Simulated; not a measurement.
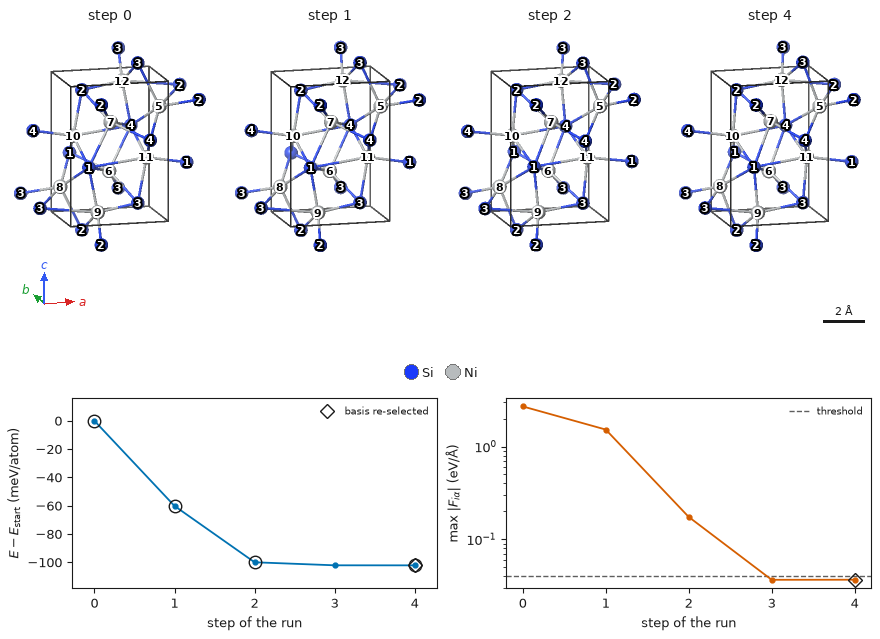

Frames of a relaxation of crystalline SiNi₂ (built on the database_62 type) (coarse preliminary run), marked on the history of the run. Style: ball-and-stick. Shown: the cell of the calculation, slightly off an axis.

Case: structure reported for this formula (Pnma, No. 62).

Method: DFT PBE, scalar-relativistic, plane waves, PAW. (plane-wave cutoff 420 eV; k-point mesh 4 × 6 × 4; occupations gaussian; smearing width 0.1 eV; no spin polarisation; cell and atoms relaxed; force threshold 0.04 eV/Å; at most 70 steps)

> Describe the path.

Over 3 accepted moves (4 points after the start) the energy falls by 102 meV per atom. Largest force component: 2.7 eV/Å at the start, 0.037 eV/Å at the end. The pressure goes from 7.89 to 0.23 GPa. At 1 point the geometry stayed and the basis and grid were re-selected for the new cell (energy shift of less than 0.05 meV per atom at most each time). The largest moves relative to the cell, 0.26 Å, are those of Si1, Si2, Si3 and Si4. Si2 goes along −a. By element the largest moves are Si 0.26 Å, Ni 0.03 Å. The volume changes by +0.8 %, with a 4.990 → 4.989 Å (0.0 %), b 3.720 → 3.744 Å (+0.7 %), c 7.060 → 7.075 Å (+0.2 %). Some distances before and after: Si1–Ni11 2.082 → 2.327 Å, Si1–Ni11 (another image) 2.961 → 2.720 Å, Si1–Ni6 2.487 → 2.347 Å, Si1–Ni8 2.463 → 2.579 Å. Bond angles that change, for instance: Si2–Ni5–Si2 96.8° → 105.8°, Si2–Ni5–Si3 92.6° → 85.9°, Si2–Ni5–Si4 159.8° → 166.5°. The space group stays Pnma (No. 62). Energy changes below include the shifts from bases selected anew. From step 0 to 1: Si atoms move most (0.07 Å), volume +1.3 %, energy −60.1 meV per atom. From step 1 to 2: Si atoms move most (0.20 Å), volume −0.1 %, energy −39.8 meV per atom. From step 2 to 4: Ni atoms move most (0.04 Å), volume −0.4 %, energy −2.2 meV per atom.

The PBE cell relaxation behind this (12 atoms in its input) took 48 s on 4 threads of Arm Neoverse V1, with a peak memory of 0.79 GiB. Command: `dft run input.yaml --threads 4 --pin off --max-ram 8192MiB --backend cpu --events-out ev --progress --plain --runs-dir out`. The host was shared, and the program was a development build.
